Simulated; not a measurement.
## What a change does: geometry relaxation on Al₂Cu

System: Al₂Cu (P4/mmm, 3 atoms in the cell).
Method of the first run: Kohn-Sham DFT of a periodic cell, PBEsol, built-in PAW, no spin polarisation.

The structure derives from a Materials Project entry. Text and figures count atoms from 1; the logs count them from 0 in places.

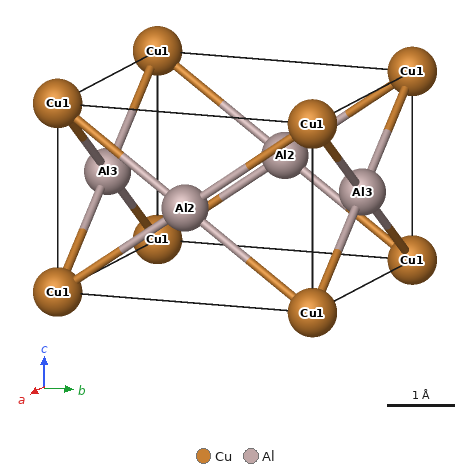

Fig. 1: The input geometry (ball-and-stick view of the cell of the calculation, seen slightly off an axis; atoms are numbered from 1 in the order of the input).

## The input, the first run
```yaml
crystal:
  lattice:
    - [4.105182, 0.0, 0.0]
    - [0.0, 4.105182, 0.0]
    - [0.0, 0.0, 2.891313]
  atoms:
    - { symbol: Cu, position: [0.0, 0.0, 0.0] }
    - { symbol: Al, position: [0.0, 0.5, 0.5] }
    - { symbol: Al, position: [0.5, 0.0, 0.5] }
hamiltonian:
  xc: pbesol
  pseudopotentials: { kind: paw }
kpoints:
  mp_grid: { grid: [7, 7, 9] }
scf:
  occupations: { method: fermi_dirac, width: 0.05 }
output:
  forces: true
  stress: true
  eigenvalues: true
relax:
  f_tol: 0.01
  max_steps: 40
  cell: { stress_tol: 0.05 }
```

Command:
```bash
dft run input.yaml --threads 2 --pin off --max-ram 5632MiB --backend cpu --events-out ev --progress --plain --runs-dir out
```

Hardware: 2 threads of Intel Xeon @ 2.50GHz (Skylake/Cascade Lake), 189 GiB of memory available, shared host.

## Output, shortened to warnings, some set-up lines, iterations and results (the first run)
```
Basis set: ecut = 420 eV, 945 PW (Γ), exchange–correlation on 60×60×40 points (8 copies of the dense FFT grid, shifted against one another)
Symmetry: 16 space group operations
k-points: 50 of 441
Initial density: superposition of atomic densities (neutral atoms: chi_scale 0, normalization atom), corrected by the library's trained network
[...]
SCF iter   1: F=—  HF=-7637.950604 eV  |F-HF|=—  |Δ(HF+E_count)|=         —  Δρ=1.34e-2  dr2=5.44e-2  ethr=1.77e-3  ⟨swp⟩=5.5  Hψ=4413  notcnv=0
SCF iter   2: F=—  HF=-7637.941893 eV  |F-HF|=—  |Δ(HF+E_count)|=   8.71e-3  Δρ=1.12e-3  dr2=9.67e-4  ethr=2.18e-4  ⟨swp⟩=2.0  Hψ=1776  notcnv=0  defer=7
SCF iter   3: F=—  HF=-7637.941299 eV  |F-HF|=—  |Δ(HF+E_count)|=   5.94e-4  Δρ=1.47e-3  dr2=1.25e-3  ethr=3.87e-6  ⟨swp⟩=2.3  Hψ=1336  notcnv=0  defer=7
SCF iter   4: F=—  HF=-7637.941059 eV  |F-HF|=—  |Δ(HF+E_count)|=   2.40e-4  Δρ=5.41e-4  dr2=2.15e-4  ethr=3.87e-6  ⟨swp⟩=1.8  Hψ=1105  notcnv=0  defer=7
SCF iter   5: F=—  HF=-7637.941029 eV  |F-HF|=—  |Δ(HF+E_count)|=   2.96e-5  Δρ=1.34e-4  dr2=1.52e-5  ethr=8.62e-7  ⟨swp⟩=1.5  Hψ=926  notcnv=0  defer=7
[... 31 lines ...]
SCF iter   4: F=—  HF=-7637.951718 eV  |F-HF|=—  |Δ(HF+E_count)|=   2.20e-9  Δρ=4.09e-7  dr2=8.84e-11  ethr=1.79e-11  ⟨swp⟩=2.4  Hψ=1421  notcnv=0
SCF iter   5: F=—  HF=-7637.951718 eV  |F-HF|=—  |Δ(HF+E_count)|=  9.55e-11  Δρ=2.47e-7  dr2=8.60e-12  ethr=1.00e-12  ⟨swp⟩=2.3  Hψ=1224  notcnv=0
SCF iter   6: F=-7637.951718 eV  HF=-7637.951718 eV  |F-HF|=4.55e-12  |Δ(HF+E_count)|=  4.55e-12  Δρ=2.97e-8  dr2=5.21e-13  ethr=1.00e-12  ⟨swp⟩=5.0  Hψ=3004  notcnv=0
SCF 5 converged in 6 iterations: F = -7637.951718 eV  dr2 = 5.21e-13
relax step   5: F+E_penalty+E_count = -7637.95171795 eV  Δ(F+E_penalty+E_count) = +4.392e-4 eV  max|allowed force component| = 6.574e-32 eV/Å  Δτ_max = 0.0000 Å  P = -0.008 …
basis re-selected at this cell: Δ(F+E_penalty+E_count) = +4.392e-4 eV, ΔP = -0.008 GPa vs the last step (what re-selecting the basis moved, of the pressure what is left beyond the Pulay correction that the steps carried, after the strain that the cell walked since its last selection, with what the …
SCF converged after 6 iterations
Free energy (F): -7637.951718 eV
Harris-Foulkes:  -7637.951718 eV  (|F-HF|=4.55e-12)
Internal energy: -7637.939169 eV  (E = F + TS)
E sigma→0 (E₀):  -7637.945443 eV
Entropy (-TS):   -0.012549 eV (-4.183 meV/atom)
Fermi energy:    9.566965 eV
--- Per-component energies (eV) ---
  E_band       = -493.054793
  E_kinetic    = 346.476321
  E_local      = -6158.113740  (includes V_loc(G=0)·N_el)
  E_nonlocal   = 406.918058
  E_hartree    = 2767.668247
  E_xc         = -168.700039
  E_vxc        = -174.913943  (∫ρ·V_xc dr)
  E_paw        = -2531.453035  (= ΣΔE_a)
  E_vpaw       = -448.758261  (= ΣTr[D̂ρ^β])
  E_aug_tail   = 0.000240  (compensation charges beyond the density's cutoff)
  E_ewald      = -2300.979700
  E_core_change = 0.244480  (= ΣΔE_core)
  E_smearing   = -0.012549  (= −TS)
  E_closure    = 0.000000  (closes the sum)
  Σ components = -7637.951718   (vs F -7637.951718, Δ=0.00e0)
--- Forces (eV/Å), atoms counted from 1 ---
  atom   1  Cu     0.00000000     0.00000000     0.00000000
  atom   2  Al     0.00000000     0.00000000     0.00000000
  atom   3  Al     0.00000000     0.00000000     0.00000000
  max |Σ_I F_I| component: 9.86e-32 eV/Å
--- Stress (GPa, compression-positive) ---
       -0.006414       0.000000       0.000000
        0.000000      -0.006414       0.000000
        0.000000       0.000000      -0.011747
  P = ⅓ Tr σ = -0.0082 GPa (-0.082 kbar)
--- Relaxed structure (4 steps of the walk, 4 accepted, 1 SCFs on fresh bases) ---
  F+E_penalty+E_count = -7637.95171795 eV   max|allowed force component| = 6.574e-32 eV/Å   (the final SCF, on the basis selected at the relaxed cell)
  cell:  # Å, volume = 47.5196 Å³
    - [4.086193897923774, 1.0823214335409618e-34, 0.0]
    - [1.0823214335409618e-34, 4.086193897923774, 0.0]
    - [0.0, 0.0, 2.8459988790466273]
  atoms:
    - { symbol: Cu, position: [-8.323066422853154e-37, 1.364906534940368e-37, 0.0] }
    - { symbol: Al, position: [1.8478734626885017e-36, 0.5, 0.5] }
[...]
```

The input of the second run differs as follows (lines with − go, lines with + come):
```diff
+  dispersion: d4
```

Predict how the results change.

The total energies belong to different models, so their difference says nothing on which is more stable or more accurate. The volume per atom goes from 15.84 to 15.51 Å³. The number of SCF iterations is the same.

## Output, shortened to warnings, some set-up lines, iterations and results (the second run)
```
Basis set: ecut = 420 eV, 945 PW (Γ), exchange–correlation on 60×60×40 points (8 copies of the dense FFT grid, shifted against one another)
Symmetry: 16 space group operations
k-points: 50 of 441
Initial density: superposition of atomic densities (neutral atoms: chi_scale 0, normalization atom), corrected by the library's trained network
[...]
SCF iter   1: F=—  HF=-7638.593207 eV  |F-HF|=—  |Δ(HF+E_count)|=         —  Δρ=1.34e-2  dr2=5.44e-2  ethr=1.77e-3  ⟨swp⟩=5.5  Hψ=4413  notcnv=0
SCF iter   2: F=—  HF=-7638.584496 eV  |F-HF|=—  |Δ(HF+E_count)|=   8.71e-3  Δρ=1.12e-3  dr2=9.67e-4  ethr=2.18e-4  ⟨swp⟩=2.0  Hψ=1776  notcnv=0  defer=7
SCF iter   3: F=—  HF=-7638.583902 eV  |F-HF|=—  |Δ(HF+E_count)|=   5.94e-4  Δρ=1.47e-3  dr2=1.25e-3  ethr=3.87e-6  ⟨swp⟩=2.3  Hψ=1336  notcnv=0  defer=7
SCF iter   4: F=—  HF=-7638.583662 eV  |F-HF|=—  |Δ(HF+E_count)|=   2.40e-4  Δρ=5.41e-4  dr2=2.15e-4  ethr=3.87e-6  ⟨swp⟩=1.8  Hψ=1105  notcnv=0  defer=7
SCF iter   5: F=—  HF=-7638.583632 eV  |F-HF|=—  |Δ(HF+E_count)|=   2.96e-5  Δρ=1.34e-4  dr2=1.52e-5  ethr=8.62e-7  ⟨swp⟩=1.5  Hψ=926  notcnv=0  defer=7
[... 31 lines ...]
SCF iter   5: F=—  HF=-7638.616224 eV  |F-HF|=—  |Δ(HF+E_count)|=   5.85e-9  Δρ=2.26e-6  dr2=8.05e-10  ethr=4.32e-12  ⟨swp⟩=2.0  Hψ=1474  notcnv=0
SCF iter   6: F=—  HF=-7638.616224 eV  |F-HF|=—  |Δ(HF+E_count)|=  1.39e-10  Δρ=3.18e-7  dr2=3.19e-11  ethr=3.22e-12  ⟨swp⟩=2.5  Hψ=1222  notcnv=0
SCF iter   7: F=-7638.616224 eV  HF=-7638.616224 eV  |F-HF|=2.73e-12  |Δ(HF+E_count)|=  9.09e-13  Δρ=1.30e-7  dr2=8.28e-12  ethr=1.00e-12  ⟨swp⟩=5.0  Hψ=3262  notcnv=0
SCF 5 converged in 7 iterations: F = -7638.616224 eV  dr2 = 8.28e-12
relax step   5: F+E_penalty+E_count = -7638.61622407 eV  Δ(F+E_penalty+E_count) = +7.393e-4 eV  max|allowed force component| = 5.259e-31 eV/Å  Δτ_max = 0.0000 Å  P = -0.012 …
basis re-selected at this cell: Δ(F+E_penalty+E_count) = +7.393e-4 eV, ΔP = -0.014 GPa vs the last step (what re-selecting the basis moved, of the pressure what is left beyond the Pulay correction that the steps carried, after the strain that the cell walked since its last selection, with what the …
SCF converged after 7 iterations
Free energy (F): -7638.616224 eV
Harris-Foulkes:  -7638.616224 eV  (|F-HF|=2.73e-12)
Internal energy: -7638.604032 eV  (E = F + TS)
E sigma→0 (E₀):  -7638.610128 eV
Entropy (-TS):   -0.012192 eV (-4.064 meV/atom)
Fermi energy:    9.836805 eV
--- Per-component energies (eV) ---
  E_band       = -488.271020
  E_kinetic    = 347.400335
  E_local      = -6129.817418  (includes V_loc(G=0)·N_el)
  E_nonlocal   = 406.787095
  E_hartree    = 2755.616161
  E_xc         = -169.185927
  E_vxc        = -175.543351  (∫ρ·V_xc dr)
  E_paw        = -2531.266817  (= ΣΔE_a)
  E_vpaw       = -448.330450  (= ΣTr[D̂ρ^β])
  E_aug_tail   = 0.000224  (compensation charges beyond the density's cutoff)
  E_ewald      = -2317.711220
  E_disp       = -0.670945  (pairwise vdW)
  E_core_change = 0.244480  (= ΣΔE_core)
  E_smearing   = -0.012192  (= −TS)
  E_closure    = 0.000000  (closes the sum)
  Σ components = -7638.616224   (vs F -7638.616224, Δ=0.00e0)
--- Forces (eV/Å), atoms counted from 1 ---
  atom   1  Cu    -0.00000000     0.00000000     0.00000000
  atom   2  Al     0.00000000     0.00000000     0.00000000
  atom   3  Al     0.00000000     0.00000000     0.00000000
  max |Σ_I F_I| component: 7.89e-31 eV/Å
--- Stress (GPa, compression-positive) ---
       -0.008803       0.000000       0.000000
        0.000000      -0.008803       0.000000
        0.000000       0.000000      -0.017989
  P = ⅓ Tr σ = -0.0119 GPa (-0.119 kbar)
--- Relaxed structure (4 steps of the walk, 4 accepted, 1 SCFs on fresh bases) ---
  F+E_penalty+E_count = -7638.61622407 eV   max|allowed force component| = 5.259e-31 eV/Å   (the final SCF, on the basis selected at the relaxed cell)
  cell:  # Å, volume = 46.5338 Å³
    - [4.056188695186586, 2.0969977774856136e-34, 0.0]
    - [-2.232287956678234e-34, 4.056188695186586, 0.0]
    - [0.0, 0.0, 2.828343123528446]
  atoms:
    - { symbol: Cu, position: [1.0995610687072056e-36, 1.2599137245603398e-37, 0.0] }
[...]
```

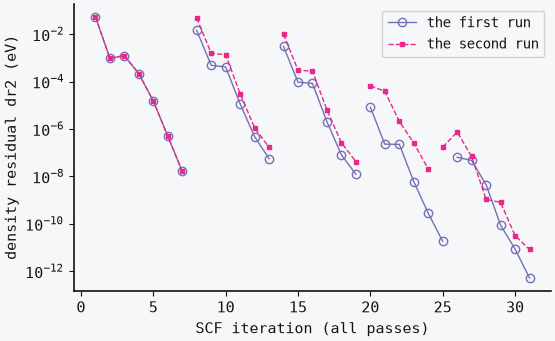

Fig. 2: Convergence of the two runs: density residual dr2 against the SCF iteration. A break in a curve parts two SCF passes. The first run takes 31 iterations in all, and the second run takes 31.

## The two runs side by side

| quantity | the first run | the second run |
| --- | --- | --- |
| outcome | converged | converged |
| free energy per atom (eV) | −2545.9839 | −2546.2054 |
| energy per atom, smearing taken to zero (eV) | −2545.9818 | −2546.2034 |
| gap on the mesh (eV) | 0.00 | 0.00 |
| pressure (GPa) | −0.01 | −0.01 |
| volume per atom (Å³) | 15.84 | 15.51 |
| largest force (eV/Å) | 0.000 | 0.000 |
| SCF iterations | 31 | 31 |
| irreducible k-points | 50 | 50 |
| wall time (shared host) | 15 s | 17 s |
